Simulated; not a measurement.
# LiNbO3: a changed input and its effect

System: LiNbO3 (R-3c, 10 atoms in the cell).
Method of run A: DFT PBE, scalar-relativistic, plane waves, PAW, no spin polarisation.

The structure derives from an entry of the Crystallography Open Database. Text and figures count atoms from 1; the logs count them from 0 in places.

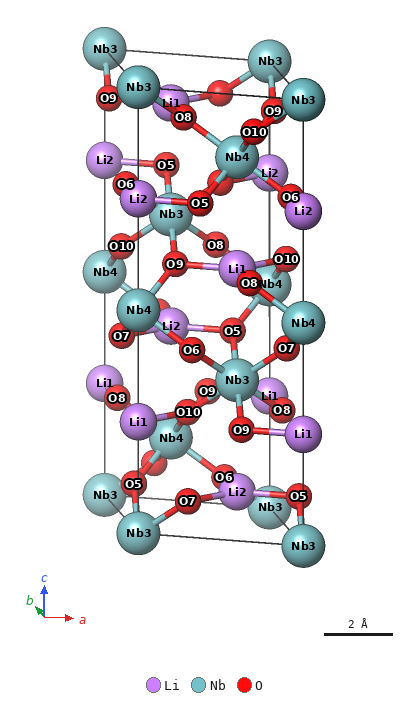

**Figure 1.** The structure as given in the input (ball-and-stick view of the cell 3 times as large as that of the calculation, set on its symmetry axes, seen slightly off an axis; atoms are numbered from 1 in the order of the input).

**The input, run A**
```yaml
crystal:
  lattice:
    - [-2.5689, 4.4494653195, 0.0]
    - [-5.1378, 0.0, 0.0]
    - [-2.5689, 1.4831551065, 4.4995666667]
  atoms:
    - { symbol: Li, position: [0.75, 0.75, 0.75] }
    - { symbol: Li, position: [0.25, 0.25, 0.25] }
    - { symbol: Nb, position: [0.0, 0.0, 0.0] }
    - { symbol: Nb, position: [0.5, 0.5, 0.5] }
    - { symbol: O, position: [0.25, 0.87565, 0.25] }
    - { symbol: O, position: [0.62435, 0.25, 0.25] }
    - { symbol: O, position: [0.87565, 0.62435, 0.25] }
    - { symbol: O, position: [0.37565, 0.75, 0.75] }
    - { symbol: O, position: [0.75, 0.12435, 0.75] }
    - { symbol: O, position: [0.12435, 0.37565, 0.75] }
basis:
  ecutwfc: 420
  fft_grid_basis: typed
kpoints:
  mp_grid: { grid: [6, 6, 6] }
hamiltonian:
  xc: pbe
scf:
  occupations: { method: gaussian, width: 0.05 }
output:
  forces: true
  stress: true
  eigenvalues: true
  bader: true
  write_density: true
  volumetric_format: npy
  elf: true
```

Launched with:
```bash
dft run input.yaml --threads 2 --pin off --max-ram 4096MiB --backend cpu --events-out ev --progress --plain --runs-dir out
```

Hardware: 2 threads of Intel Xeon (Granite Rapids), 32 GiB of memory available, shared host.

**Output, shortened to warnings, some set-up lines, iterations and results (run A)**
```
Basis set: ecut = 420 eV, 1995 PW (Γ), exchange–correlation on 72×72×80 points (8 copies of the dense FFT grid, shifted against one another)
Symmetry: 12 space group operations
k-points: 32 of 216
Initial density: superposition of atomic densities (neutral atoms: chi_scale 0, normalization atom), corrected by the library's trained network
[...]
SCF iter   1: F=—  HF=-12929.019061 eV  |F-HF|=—  |Δ(HF+E_count)|=         —  Δρ=1.42e-3  dr2=6.71e-4  ethr=1.77e-3  ⟨swp⟩=6.3  Hψ=5808  notcnv=0  defer=4
SCF iter   2: F=—  HF=-12929.019987 eV  |F-HF|=—  |Δ(HF+E_count)|=   9.26e-4  Δρ=7.64e-4  dr2=2.15e-4  ethr=9.87e-7  ⟨swp⟩=2.1  Hψ=2678  notcnv=0  defer=17
SCF iter   3: F=—  HF=-12929.020447 eV  |F-HF|=—  |Δ(HF+E_count)|=   4.60e-4  Δρ=1.06e-4  dr2=1.46e-5  ethr=3.16e-7  ⟨swp⟩=2.0  Hψ=2059  notcnv=0  defer=17
SCF iter   4: F=—  HF=-12929.020450 eV  |F-HF|=—  |Δ(HF+E_count)|=   2.79e-6  Δρ=5.29e-5  dr2=3.95e-6  ethr=2.15e-8  ⟨swp⟩=2.6  Hψ=2085  notcnv=0  defer=17
SCF iter   5: F=-12929.020451 eV  HF=-12929.020451 eV  |F-HF|=5.79e-8  |Δ(HF+E_count)|=   1.25e-6  Δρ=8.68e-6  dr2=6.17e-8  ethr=5.81e-9  ⟨swp⟩=2.7  Hψ=2532  notcnv=0  …
SCF iter   6: F=-12929.020451 eV  HF=-12929.020451 eV  |F-HF|=4.67e-9  |Δ(HF+E_count)|=   7.33e-8  Δρ=2.37e-6  dr2=3.03e-9  ethr=9.08e-11  ⟨swp⟩=6.6  Hψ=5376  notcnv=0
SCF 1 converged in 6 iterations: F = -12929.020451 eV  dr2 = 3.03e-9
SCF converged after 6 iterations
Free energy (F): -12929.020451 eV
Harris-Foulkes:  -12929.020451 eV  (|F-HF|=4.67e-9)
Internal energy: -12929.020451 eV  (E = F + TS)
E sigma→0 (E₀):  -12929.020451 eV
Fermi energy:    9.191056 eV
--- Per-component energies (eV) ---
  E_band       = -492.598509
  E_kinetic    = 1893.655723
  E_local      = -4187.277573  (includes V_loc(G=0)·N_el)
  E_nonlocal   = 449.157110
  E_hartree    = 1413.774668
  E_xc         = -819.916336
  E_vxc        = -1024.335834  (∫ρ·V_xc dr)
  E_paw        = -7134.533173  (= ΣΔE_a)
  E_vpaw       = -451.363027  (= ΣTr[D̂ρ^β])
  E_aug_tail   = 0.014636  (compensation charges beyond the density's cutoff)
  E_ewald      = -4543.895507
  E_smearing   = -0.000000  (= −TS)
  E_closure    = -0.000000  (closes the sum)
  Σ components = -12929.020451   (vs F -12929.020451, Δ=0.00e0)
--- Forces (eV/Å), atoms counted from 1 ---
  atom   1  Li     0.00000000    -0.00000000     0.00000000
  atom   2  Li    -0.00000000     0.00000000    -0.00000000
  atom   3  Nb    -0.00000000     0.00000000     0.00000000
  atom   4  Nb    -0.00000000     0.00000000     0.00000000
  atom   5  O     -0.14490968     0.00000000    -0.00000000
  atom   6  O      0.07245484    -0.12549547     0.00000000
  atom   7  O      0.07245484     0.12549547    -0.00000000
  atom   8  O     -0.07245484     0.12549547    -0.00000000
  atom   9  O      0.14490968    -0.00000000     0.00000000
  atom  10  O     -0.07245484    -0.12549547     0.00000000
  max |Σ_I F_I| component: 2.78e-17 eV/Å
--- Stress (GPa, compression-positive) ---
        9.920684       0.000000      -0.000000
        0.000000       9.920684      -0.000000
       -0.000000      -0.000000      10.579291
  P = ⅓ Tr σ = 10.1402 GPa (101.402 kbar)
--- Bader charges: 10 sites ---
  site symbol  charge [e]  shift [e]
     0     Li      0.8971     0.0008
     1     Li      0.8971     0.0008
     2     Nb      2.8027     0.0040
     3     Nb      2.8027     0.0040
     4      O     -1.2333     0.0016
     5      O     -1.2333     0.0016
     6      O     -1.2333     0.0016
     7      O     -1.2333     0.0016
     8      O     -1.2333     0.0016
     9      O     -1.2333     0.0016
  estimated error of the sums over rays = 2.4e-4 e
```

The input of run B differs as follows (lines with − go, lines with + come):
```diff
-    - { symbol: Li, position: [0.25, 0.25, 0.25] }
+    - { symbol: Li, position: [0.25, 0.2305364164, 0.25] }
-  elf: true
```

What does this change do to the results?

With the same functional and potentials, run B lies 2.9 meV per atom higher. The largest force goes from 0.145 to 0.622 eV/Å. The number of SCF iterations is the same. The irreducible k-points go from 32 to 68.

**Output, shortened to warnings, some set-up lines, iterations and results (run B)**
```
Basis set: ecut = 420 eV, 1995 PW (Γ), exchange–correlation on 72×72×80 points (8 copies of the dense FFT grid, shifted against one another)
Symmetry: 2 space group operations
k-points: 68 of 216 (time reversal used)
Initial density: superposition of atomic densities (neutral atoms: chi_scale 0, normalization atom), corrected by the library's trained network
[...]
SCF iter   1: F=—  HF=-12928.989570 eV  |F-HF|=—  |Δ(HF+E_count)|=         —  Δρ=1.45e-3  dr2=6.96e-4  ethr=1.77e-3  ⟨swp⟩=6.2  Hψ=12307  notcnv=0  defer=9
SCF iter   2: F=—  HF=-12928.990551 eV  |F-HF|=—  |Δ(HF+E_count)|=   9.81e-4  Δρ=7.71e-4  dr2=2.17e-4  ethr=1.02e-6  ⟨swp⟩=2.1  Hψ=5620  notcnv=0  defer=40
SCF iter   3: F=—  HF=-12928.991010 eV  |F-HF|=—  |Δ(HF+E_count)|=   4.58e-4  Δρ=1.06e-4  dr2=1.46e-5  ethr=3.20e-7  ⟨swp⟩=2.0  Hψ=4368  notcnv=0  defer=7
SCF iter   4: F=—  HF=-12928.991012 eV  |F-HF|=—  |Δ(HF+E_count)|=   2.58e-6  Δρ=5.15e-5  dr2=3.78e-6  ethr=2.15e-8  ⟨swp⟩=2.8  Hψ=4459  notcnv=0  defer=7
SCF iter   5: F=-12928.991013 eV  HF=-12928.991013 eV  |F-HF|=5.34e-8  |Δ(HF+E_count)|=   1.20e-6  Δρ=8.94e-6  dr2=6.51e-8  ethr=5.56e-9  ⟨swp⟩=2.7  Hψ=5177  notcnv=0  defer=7
SCF iter   6: F=-12928.991013 eV  HF=-12928.991013 eV  |F-HF|=4.67e-9  |Δ(HF+E_count)|=   7.06e-8  Δρ=3.07e-6  dr2=5.87e-9  ethr=9.57e-11  ⟨swp⟩=5.4  Hψ=11281  notcnv=0
SCF 1 converged in 6 iterations: F = -12928.991013 eV  dr2 = 5.87e-9
SCF converged after 6 iterations
Free energy (F): -12928.991013 eV
Harris-Foulkes:  -12928.991013 eV  (|F-HF|=4.67e-9)
Internal energy: -12928.991013 eV  (E = F + TS)
E sigma→0 (E₀):  -12928.991013 eV
Fermi energy:    9.189414 eV
--- Per-component energies (eV) ---
  E_band       = -492.680883
  E_kinetic    = 1893.758584
  E_local      = -4188.806658  (includes V_loc(G=0)·N_el)
  E_nonlocal   = 449.182733
  E_hartree    = 1414.451536
  E_xc         = -819.934821
  E_vxc        = -1024.360676  (∫ρ·V_xc dr)
  E_paw        = -7134.545588  (= ΣΔE_a)
  E_vpaw       = -451.373942  (= ΣTr[D̂ρ^β])
  E_aug_tail   = 0.014661  (compensation charges beyond the density's cutoff)
  E_ewald      = -4543.111460
  E_smearing   = -0.000000  (= −TS)
  E_closure    = -0.000000  (closes the sum)
  Σ components = -12928.991013   (vs F -12928.991013, Δ=0.00e0)
--- Forces (eV/Å), atoms counted from 1 ---
  atom   1  Li     0.01347562    -0.00000000     0.00000000
  atom   2  Li    -0.62229668     0.00000000    -0.00000000
  atom   3  Nb     0.10365911    -0.06602838    -0.00520066
  atom   4  Nb     0.10365911     0.06602838     0.00520066
  atom   5  O      0.13932247    -0.00000000     0.00000000
  atom   6  O      0.13375603    -0.17225183    -0.00516749
  atom   7  O      0.13375603     0.17225183     0.00516749
  atom   8  O     -0.08181342     0.11326641    -0.05268183
  atom   9  O      0.15829237     0.00000000     0.00000000
  atom  10  O     -0.08181342    -0.11326641     0.05268183
  max |Σ_I F_I| component: 2.77e-6 eV/Å
--- Stress (GPa, compression-positive) ---
       10.628110       0.000000       0.000000
        0.000000       9.584922       0.167617
        0.000000       0.167617      10.563210
  P = ⅓ Tr σ = 10.2587 GPa (102.587 kbar)
--- Bader charges: 10 sites ---
  site symbol  charge [e]  shift [e]
     0     Li      0.8971     0.0008
     1     Li      0.8966     0.0008
     2     Nb      2.8025     0.0040
     3     Nb      2.8025     0.0040
     4      O     -1.2420     0.0018
     5      O     -1.2286     0.0015
     6      O     -1.2286     0.0015
     7      O     -1.2320     0.0016
     8      O     -1.2354     0.0016
     9      O     -1.2321     0.0016
  estimated error of the sums over rays = 2.6e-4 e
```

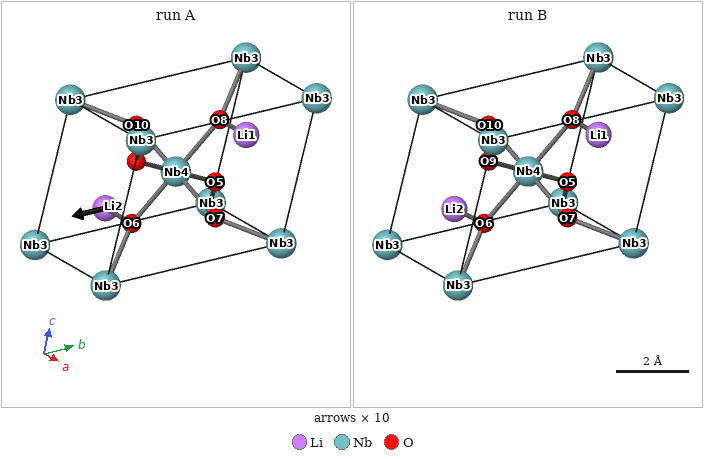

**Figure 2.** The two input geometries at one scale (ball-and-stick view of the cell of the calculation, seen slightly off an axis). The black arrows on the first give the shifts of the atoms relative to the cell, magnified 10 times. Li2 moves most: 0.100 Å. Nb and O stay in place. The cell stays as it was. Among the contacts that change: Li2–O5 1.923 → 1.823 Å, Li2–O6 1.923 → 1.975 Å.

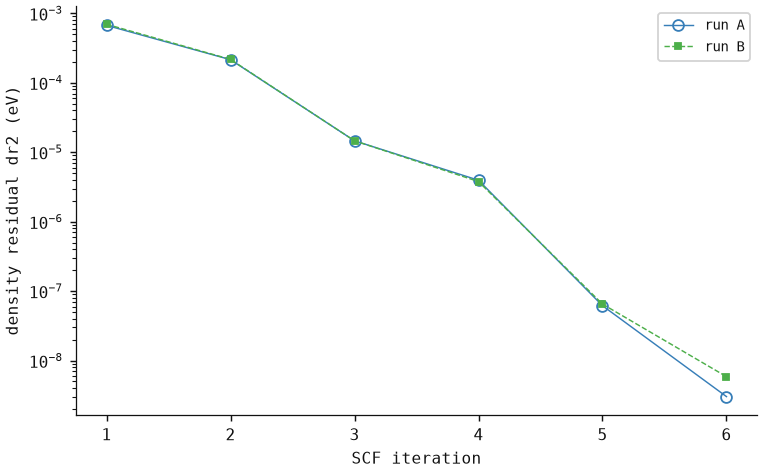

**Figure 3.** Convergence of the two runs: density residual dr2 against the SCF iteration. Run A takes 6 iterations in all, and run B takes 6.

**The two runs side by side**

| quantity | run A | run B |
| --- | --- | --- |
| outcome | converged | converged |
| free energy per atom (eV) | −1292.9020 | −1292.8991 |
| gap on the mesh (eV) | 2.68 | 2.68 |
| pressure (GPa) | 10.14 | 10.26 |
| largest force (eV/Å) | 0.145 | 0.622 |
| SCF iterations | 6 | 6 |
| irreducible k-points | 32 | 68 |
| plane waves at Γ | 1995 | 1995 |
| wall time (shared host) | 26 s | 33 s |

For run A: The cell is under a pressure of 10.1 GPa at this level, so it is not at its volume of zero pressure. For run B: The cell is under a pressure of 10.3 GPa at this level, so it is not at its volume of zero pressure.
